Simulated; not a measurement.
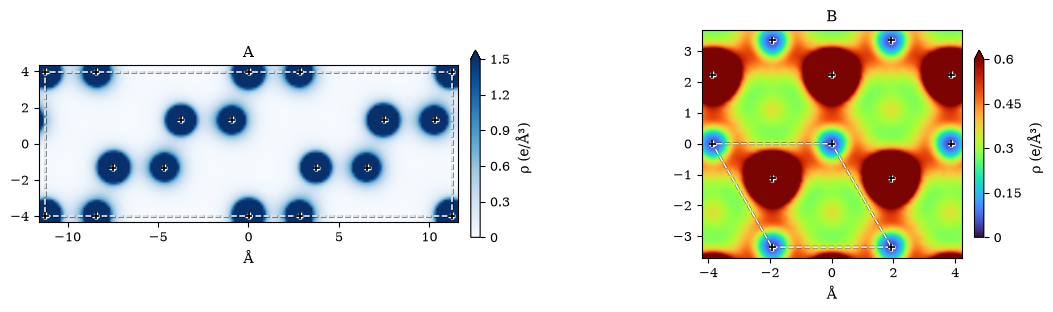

The valence charge density (pseudo) of 2 systems, each on a plane through atoms (crosses mark nuclei in the plane).

Level of theory: DFT PBEsol, scalar-relativistic, plane waves, PAW.

System 1: CdHgTe₂, the (110) plane of the conventional cell. Space group R3m; a cell that goes back to a database of computed crystals (as listed there, or changed since), not necessarily the ambient phase.

```yaml
crystal:
  lattice:
    - [4.59902, 0.00000, 0.00000]
    - [-2.29951, 3.98287, 0.00000]
    - [0.00000, 0.00000, 22.48504]
  atoms:
    - { symbol: Cd, position: [0.66667, 0.33333, 0.33307] }
    - { symbol: Cd, position: [0.33333, 0.66667, 0.66641] }
    - { symbol: Cd, position: [0.00000, 0.00000, 0.99974] }
    - { symbol: Hg, position: [0.33333, 0.66667, 0.16663] }
    - { symbol: Hg, position: [0.00000, 0.00000, 0.49996] }
    - { symbol: Hg, position: [0.66667, 0.33333, 0.83329] }
    - { symbol: Te, position: [0.00000, 0.00000, 0.12489] }
    - { symbol: Te, position: [0.66667, 0.33333, 0.45822] }
    - { symbol: Te, position: [0.33333, 0.66667, 0.79155] }
    - { symbol: Te, position: [0.33333, 0.66667, 0.29208] }
    - { symbol: Te, position: [0.00000, 0.00000, 0.62541] }
    - { symbol: Te, position: [0.66667, 0.33333, 0.95875] }
```

System 2: SiNi₂, the (001) plane of the conventional cell. Space group P6₃/mmc; computed without spin polarisation.

```cif
data_structure
_symmetry_space_group_name_H-M 'P 1'
_symmetry_Int_Tables_number 1
_cell_length_a 3.8685
_cell_length_b 3.8685
_cell_length_c 4.9170
_cell_angle_alpha 90.000
_cell_angle_beta 90.000
_cell_angle_gamma 120.000
_cell_volume 63.72
loop_
_atom_site_label
_atom_site_type_symbol
_atom_site_fract_x
_atom_site_fract_y
_atom_site_fract_z
_atom_site_occupancy
Si1 Si 0.33333 0.66667 0.75000 1
Si2 Si 0.66667 0.33333 0.25000 1
Ni1 Ni 0.00000 0.00000 0.00000 1
Ni2 Ni 0.00000 0.00000 0.50000 1
Ni3 Ni 0.33333 0.66667 0.25000 1
Ni4 Ni 0.66667 0.33333 0.75000 1
```

**Match each panel to its system.**

Panel A is system 1, CdHgTe₂: the plane holds Cd, Hg and Te. Cd–Te (2.81 Å): the density is about 0.35 e/Å³ at the midpoint. Panel B is system 2, SiNi₂: the plane holds Si and Ni. Si–Ni (2.23 Å): ρ is about 0.54 e/Å³ halfway.

Wall time of the runs: PBEsol cell relaxation (6 atoms), 70 s on one thread of Arm Neoverse V2; PBEsol single point (4 atoms), 4.1 min on one thread of Intel Xeon 6975P-C (Granite Rapids). Launch command: `dft run input.yaml --threads 1 --pin off --max-ram 2560MiB --backend cpu --events-out ev --progress --plain --runs-dir out`. This isn't a like-for-like benchmark. The hosts were shared, and the program was a development build.
